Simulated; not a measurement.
Consider Ga2O3.

```
Ga O
1.0
    12.45413    0.00000    0.01246
     0.00000    3.08327    0.00000
    -1.39797    0.00000    5.70892
Ga O
8 12
Cartesian
  3.2943 0.0000 3.9195
  9.5214 1.5416 3.9258
  1.5348 1.5416 1.7956
  7.7618 0.0000 1.8018
  4.8201 1.5416 1.1770
  11.0472 0.0000 1.1832
  0.0090 0.0000 4.5382
  6.2361 1.5416 4.5444
  -0.9897 1.5416 4.2435
  5.2374 0.0000 4.2498
  5.8188 0.0000 1.4716
  12.0458 1.5416 1.4778
  3.4547 1.5416 2.4912
  9.6818 0.0000 2.4974
  1.3744 0.0000 3.2239
  7.6014 1.5416 3.2302
  1.8837 0.0000 0.6255
  8.1108 1.5416 0.6317
  2.9454 1.5416 5.0897
  9.1724 0.0000 5.0959
```

Space group C2/m; a cell that goes back to a database of computed crystals (as listed there, or changed since), not necessarily the ambient phase.

All numbers below come from an electronic-structure code, DFT PBE, scalar-relativistic, plane waves, PAW.

### Predict the valence pseudo-density and electron localisation function between the atoms.

Ga–O (1.97 Å): the density is about 0.64 e/Å³ at the midpoint; the ELF peaks at about 0.85 in the valence shell of O, 0.6 Å from its nucleus, and is about 0.35 at the midpoint.
Ga–O (2.11 Å): ρ is about 0.46 e/Å³ halfway; the ELF peaks at about 0.85 in the valence shell of O, 0.6 Å from its nucleus, and is about 0.25 at the midpoint: no shared electron pair shows on this line.

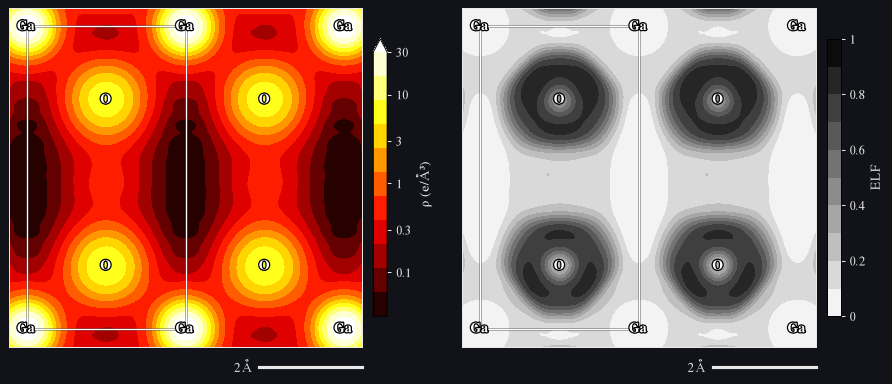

Computed valence pseudo-density and electron localisation function on the (100) plane of the conventional cell, in this order. Atoms just off the plane (Ga, 0.8 Å away) can leave unmarked features too.

Core electrons are frozen (PAW), and the valence fields are smoothed inside the atomic spheres.

Cost: the PBE cell relaxation behind this (10 atoms in its input) took 29 s (wall time) on 8 threads of Arm Neoverse V2, with a peak memory of 0.81 GiB. The command was `dft run input.yaml --threads 8 --pin off --max-ram 16384MiB --backend cpu --events-out ev --progress --plain --runs-dir out`. The host was shared, and the program was a development build.
